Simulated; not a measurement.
System: rocksalt RbH, space group Fm-3m (No. 225), 2 atoms in the primitive cell, relaxed with r2SCAN; cubic a = 6.004 Å. Starting point: r2SCAN, built-in PAW set, no spin polarisation, no spin-orbit coupling, 6×6×6 k mesh, 500 eV cutoff, fixed occupations. Many-body step: G0W0 with empty bands 400, screening cutoff 220 eV and frequency treatment contour deformation.

In r2SCAN the smallest gap over these k points is 3.32 eV, with direct gaps of 3.32 eV at L, 4.10 eV at (0.00, 0.17, −0.50) and 9.15 eV at Γ.

What does G0W0 give?

Over the k points that were corrected, the smallest gap goes from 3.32 eV in r2SCAN (direct at L) to 5.42 eV in G0W0 (direct at L), a change of +2.10 eV (+63 %). Counted from the valence top, the lowest empty level moves by +2.10 eV at L, +2.12 eV at (0.00, 0.17, −0.50) and +2.03 eV at Γ; over the 11 points that were corrected the shifts run from +2.03 to +2.21 eV: a spread of 0.18 eV on a mean of 2.13 eV, so one scissor shift describes this level well. Down to 1.8 eV under the top, the filled levels drop by about 0.03 eV more for each eV of depth, so the valence band is stretched by about 3 %.

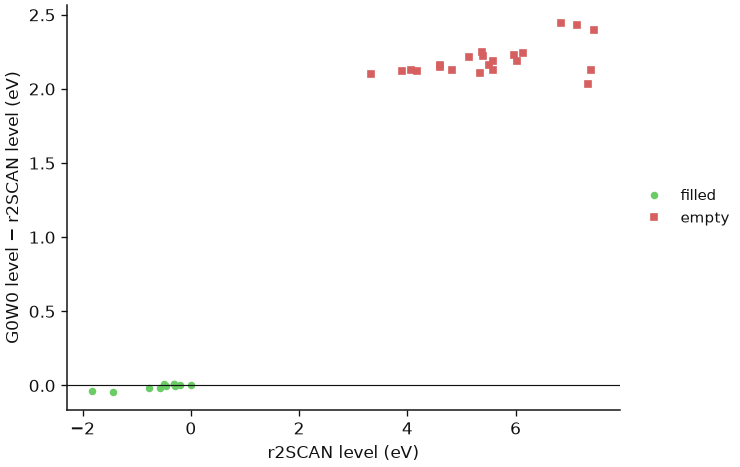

Change of each level from r2SCAN to G0W0 against its r2SCAN energy, both sets counted from their own valence top.

| k point | r2SCAN direct gap (eV) | G0W0 direct gap (eV) |
| --- | --- | --- |
| L | 3.32 | 5.42 |
| (0.00, 0.17, −0.50) | 4.10 | 6.22 |
| Γ | 9.15 | 11.21 |

The PAW data sets were made with another functional. Bands, cutoffs and mesh are finite, so these values aren't at the basis limit.

The run behind this (2 atoms in its input) took 14 s of wall time on one NVIDIA H100 GPU, with 2 threads of AMD EPYC 7R13 (Zen 3). The host was shared with other jobs. The program was a development build.
